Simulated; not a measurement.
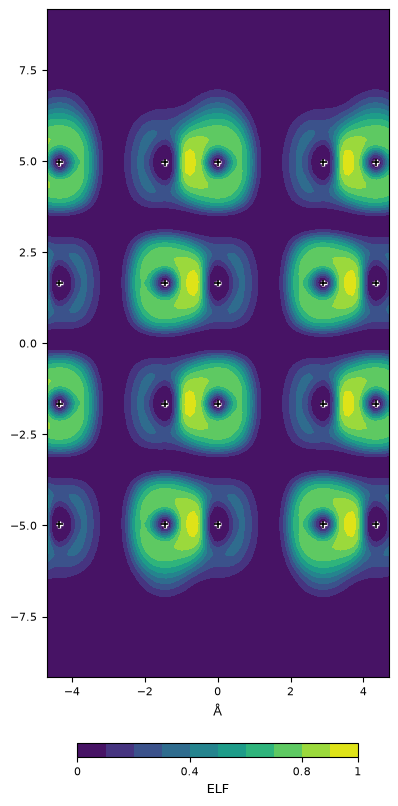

The electron localisation function on a plane through atoms (crosses mark nuclei in the plane).

These are results of an electronic-structure code, DFT PBE+D3(BJ), scalar-relativistic, plane waves, PAW, not measurements.

Candidates:
A. BN (slab), a = 5.01 Å, b = 5.01 Å, c = 26.93 Å, α = 90.00°, β = 90.00°, γ = 120.00°. 
B. NaB16N16 (slab), a = 5.01 Å, b = 5.01 Å, c = 28.93 Å, α = 90.00°, β = 90.00°, γ = 120.00°. The program warned that a starting moment wasn't kept; spin-polarised, but the moments vanished.

Q: Which system is this?

A: Candidate A: BN on the (110) plane of the calculation cell, a cut from vacuum to vacuum, which holds B and N. B–N (1.45 Å): the ELF peaks at about 0.95 between the atoms (a polar covalent bond).

Run times: of two timed runs behind this (PBE+D3(BJ) relaxation), the shorter took 19 s of wall time and the longer 4.5 min, on 4 threads of Intel Xeon 6975P-C (Granite Rapids). Shared hosts; development build.
